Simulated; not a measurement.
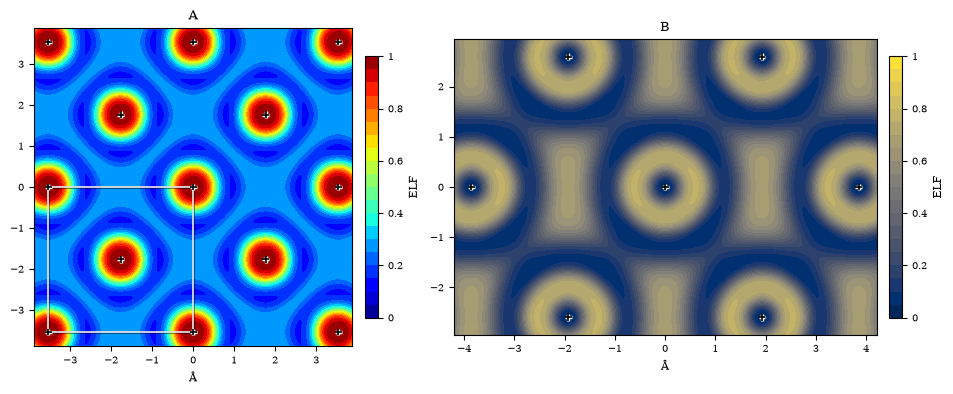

The ELF of 2 systems, each on a plane through atoms (crosses mark nuclei in the plane).

Theory: Kohn-Sham DFT of a periodic cell, PBE, built-in PAW.

System 1: Sc, the (011) plane of the conventional cell. Space group I4/mmm; a cell that goes back to a database of computed crystals (as listed there, or changed since), not necessarily the ambient phase.

```
Sc
1.0
     3.85981    0.00000    0.00000
     0.00000    3.85981    0.00000
     0.00000    0.00000    3.45796
Sc
2
Direct
  0.00000 0.00000 0.00000
  0.50000 0.50000 0.50000
```

System 2: Co, the (001) plane of the conventional cell. Space group Fm-3m; a cell that goes back to a database of computed crystals (as listed there, or changed since), not necessarily the ambient phase; computed pressure about −3 GPa in this cell; spin-polarised.

```
CELL_PARAMETERS angstrom
3.53658 0.00000 0.00000
0.00000 3.53658 0.00000
0.00000 0.00000 3.53658
ATOMIC_POSITIONS crystal
Co 0.00000 0.00000 0.00000
Co 0.50000 0.50000 0.00000
Co 0.50000 0.00000 0.50000
Co 0.00000 0.50000 0.50000
```

Q: Which map belongs to which system?

A: Panel A is system 2, Co: the plane holds Co. Co–Co (2.50 Å): the ELF is about 0.25 at the midpoint: no shared electron pair shows on this line. Panel B is system 1, Sc: the plane holds Sc. Sc–Sc (3.23 Å): the ELF is about 0.15 at the midpoint; no shared electron pair shows on this line.

Of two timed runs behind this (PBE single point), the shorter needed 1.9 s of wall time and the longer 2.3 s, on one thread of Intel Xeon Platinum 8488C (Sapphire Rapids) or Intel Xeon at 2.3 GHz. Launch command of the longer: `dft run input.yaml --threads 1 --pin off --max-ram 2560MiB --backend cpu --events-out ev --progress --plain --runs-dir out`. The hosts were shared with other jobs. The program was a development build.
